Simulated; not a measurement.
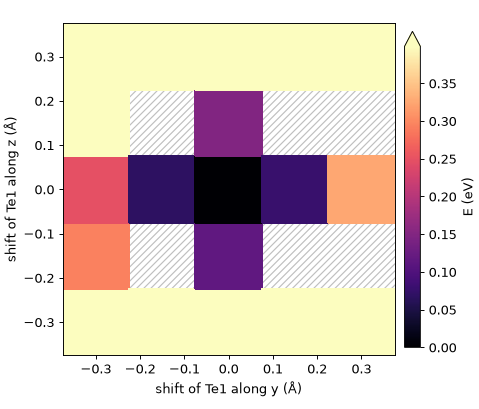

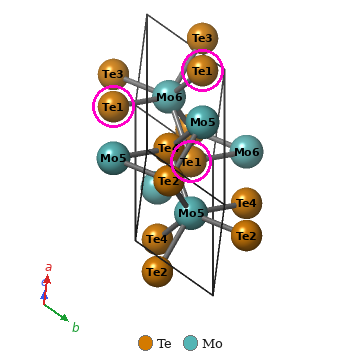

Energy landscape of Te₂Mo (P6_3/mmc, No. 194; 6 atoms in the cell). 
- Atom Te1 is moved over a plane while all other atoms and the cell stay fixed (its periodic images move with it) (x along [1 0 0], y along [1 2 0], z along [0 0 1] of the conventional cell).
- First axis: shift of Te1 along y. Second axis: shift of Te1 along z.
- The grid has 5 × 5 points. At 6 points there is no value.
- Points are written as (first, second).
- All energies are given in eV per cell relative to the lowest grid point.
- All numbers below come from an electronic-structure code, DFT PBE, scalar-relativistic, plane waves, PAW. Settings: cutoff 420 eV, k-mesh 12×12×2 in the order of the run's cell vectors, gaussian smearing 0.05 eV, no spin polarisation.

In the figure: one coloured cell a grid point, one colour for all values above the top of the scale, hatched blanks where no value was computed. The second picture is the structure at the lowest point

Describe this landscape.

The lowest grid point is at (0.00 Å, 0.00 Å). The highest grid point, (0.30 Å, 0.30 Å), lies 1.34 eV above the lowest.

Grid values (eV):

| shift of Te1 along z ↓, shift of Te1 along y → | −0.30 | −0.15 | 0.00 | 0.15 | 0.30 |
| --- | --- | --- | --- | --- | --- |
| 0.30 | 1.13 | 0.79 | 0.67 | 0.82 | 1.34 |
| 0.15 | 0.49 | – | 0.15 | – | – |
| 0.00 | 0.25 | 0.07 | 0.00 | 0.08 | 0.33 |
| −0.15 | 0.29 | – | 0.12 | – | – |
| −0.30 | 0.53 | 0.44 | 0.40 | 0.44 | 0.55 |
